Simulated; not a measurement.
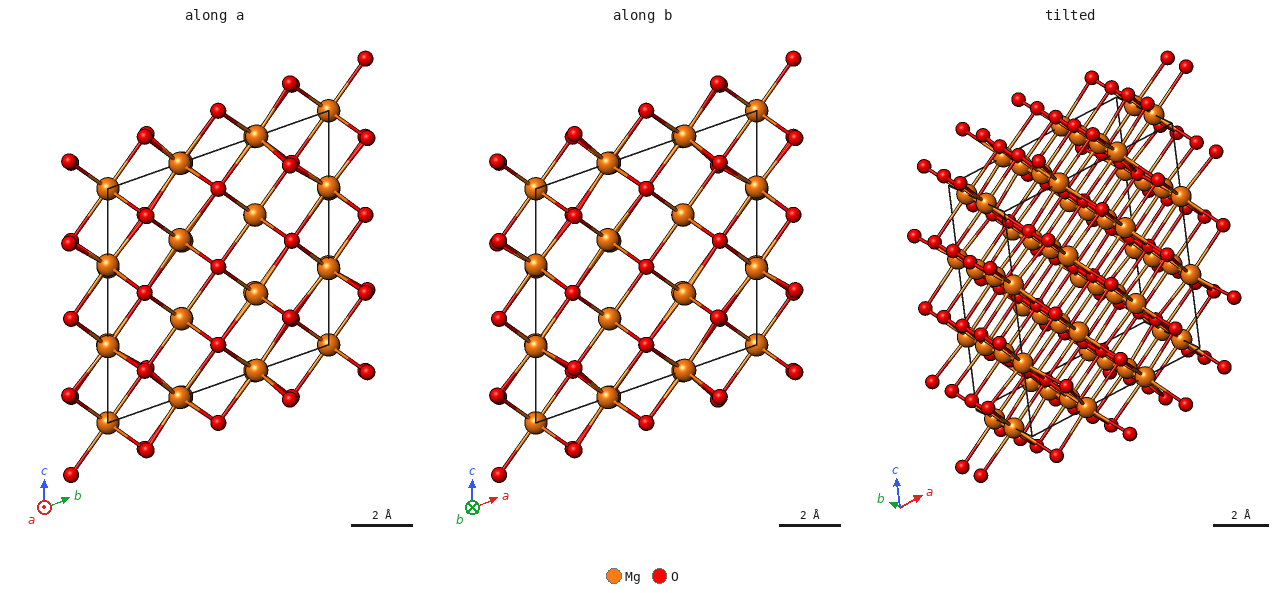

Ball-and-stick drawing of the structure, looking along the a axis, along the b axis and slightly off an axis. The parallelepiped is the simulation cell. Some atoms of the next cells are drawn as well.

The box has a = 8.95 Å, b = 8.95 Å, c = 8.95 Å, α = 60.00°, β = 60.00°, γ = 60.00°.

Counted as bonded: Mg–O up to 2.65 Å (cut-off distances).

The composition is Mg26O27.

> What lattice type does the structure have?

Face-centred cubic.

> Describe the environment of the Mg atoms.

Each Mg has six O in an octahedral arrangement at about 2.0 to 2.2 Å.

> Describe the connectivity.

The bonds build a three-dimensional framework.

Origin of the cell: a structure as deposited in the Crystallography Open Database, repeated into a supercell with a point defect put in. The atoms were relaxed in a fixed cell with DFT, PBE, plane-wave PAW, scalar-relativistic.

Run time: the run behind this (53 atoms in its input) took 2.6 min of wall time on 4 threads of Arm Neoverse V1. The host was shared with other jobs. The program was a development build.
